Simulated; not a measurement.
```yaml
crystal:
  lattice:
    - [6.69947, 0.00000, 0.00000]
    - [0.00000, 9.47448, -0.00036]
    - [0.00000, 2.36848, 3.90097]
  atoms:
    - { symbol: V, position: [0.16668, 0.25000, 0.00000] }
    - { symbol: V, position: [0.16668, 0.75000, 0.00000] }
    - { symbol: V, position: [0.83426, 0.25000, 0.50000] }
    - { symbol: V, position: [0.83426, 0.75000, 0.50000] }
    - { symbol: V, position: [0.49906, 0.50000, 0.50000] }
    - { symbol: V, position: [0.49906, 0.00000, 0.50000] }
    - { symbol: Si, position: [0.49906, 0.16196, 0.83823] }
    - { symbol: Si, position: [0.49906, 0.66196, 0.83823] }
    - { symbol: Si, position: [0.83428, 0.08107, 0.16176] }
    - { symbol: Si, position: [0.83428, 0.58107, 0.16176] }
    - { symbol: Si, position: [0.16666, 0.08229, 0.67078] }
    - { symbol: Si, position: [0.16666, 0.58229, 0.67078] }
    - { symbol: Si, position: [0.49906, 0.33804, 0.16177] }
    - { symbol: Si, position: [0.49906, 0.83804, 0.16177] }
    - { symbol: Si, position: [0.83428, 0.41893, 0.83824] }
    - { symbol: Si, position: [0.83428, 0.91893, 0.83824] }
    - { symbol: Si, position: [0.16666, 0.41771, 0.32922] }
    - { symbol: Si, position: [0.16666, 0.91771, 0.32922] }
```

Space group C222; a cell that goes back to a database of computed crystals (as listed there, or changed since), not necessarily the ambient phase; computed pressure about −11 GPa in this cell; computed without spin polarisation.

Theory: DFT PBE, scalar-relativistic, plane waves, PAW.

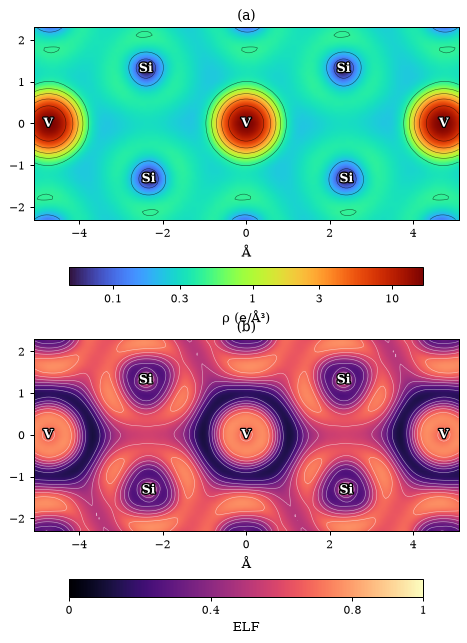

VSi2. (a) valence electron density; (b) electron localisation function on the (100) plane of the calculation cell.

In a PAW calculation such maps are meaningful between the atoms, not at the nuclei.

### What does the map show?

- Atoms in the plane: V and Si.
- Si–Si (2.64 Å): ρ is about 0.31 e/Å³ halfway; the ELF peaks at about 0.65 between the atoms.
- V–Si (2.68 Å): ρ at the midpoint is about 0.3 e/Å³; the ELF peaks at about 0.75 in the valence shell of Si, 0.9 Å from its nucleus, and is about 0.45 at the midpoint.
- V–Si (2.74 Å): the density is about 0.27 e/Å³ at the midpoint; the ELF peaks at about 0.75 in the valence shell of Si, 1.0 Å from its nucleus, and is about 0.45 at the midpoint.
- Between the atoms the lowest density in this plane is 0.23 e/Å³.
- The features right at V lie inside the PAW spheres, where the map follows smoothed inner orbitals and isn't to be read closely.

### Does the calculation give a band gap?

It is gapless in this calculation (a metal or semimetal).

Time and hardware: the PBE cell relaxation behind this (18 atoms in its input) needed 47 s of wall time on 8 threads of Intel Xeon 6975P-C (Granite Rapids), with a peak memory of 1.8 GiB. The command was `dft run input.yaml --threads 8 --pin off --max-ram 28672MiB --backend cpu --events-out ev --progress --plain --runs-dir out`. The host was shared, so the time is rough. The program was a development build.
